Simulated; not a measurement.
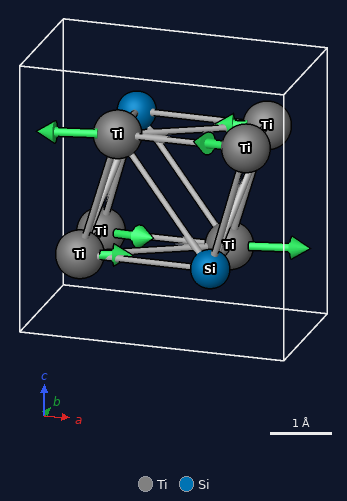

The lowest optical mode of solid Ti₃Si, space group P6₃/mmc (No. 194), at the zone centre. The green arrows are the displacements of the atoms (eigenvector over the root of the mass), of arbitrary overall length and sign. The picture is a ball-and-stick view of the cell of the calculation, seen from a free direction.

The calculation used DFT LDA, scalar-relativistic, plane waves, PAW. Settings: plane-wave cutoff 420 eV; k-point mesh 6 × 6 × 8; occupations fermi dirac; smearing width 0.15 eV; no spin polarisation.

The frequencies depend somewhat on the k-mesh and the smearing.

Q: Is the structure stable against all modes at this point?

A: Yes: this softest mode has a real frequency, and so have all others here. That speaks for this wave vector alone: the rest of the zone isn't judged here. This is the E₂g mode (doubly degenerate; one member of the set is drawn) at 77 cm⁻¹, the lowest optical level, Raman-active by symmetry. The Si atoms hardly move; atoms of one kind move against one another, with no net shift of their sublattice.

Run time: the LDA phonon run behind this took 14 min on 4 threads of Intel Xeon at 2.5 GHz (Skylake/Cascade Lake), with a peak memory of 1.9 GiB. Command: `dft run input.yaml --threads 4 --pin off --max-ram 12288MiB --backend cpu --events-out ev --progress --plain --runs-dir out`. The host was shared, and the program was a development build.
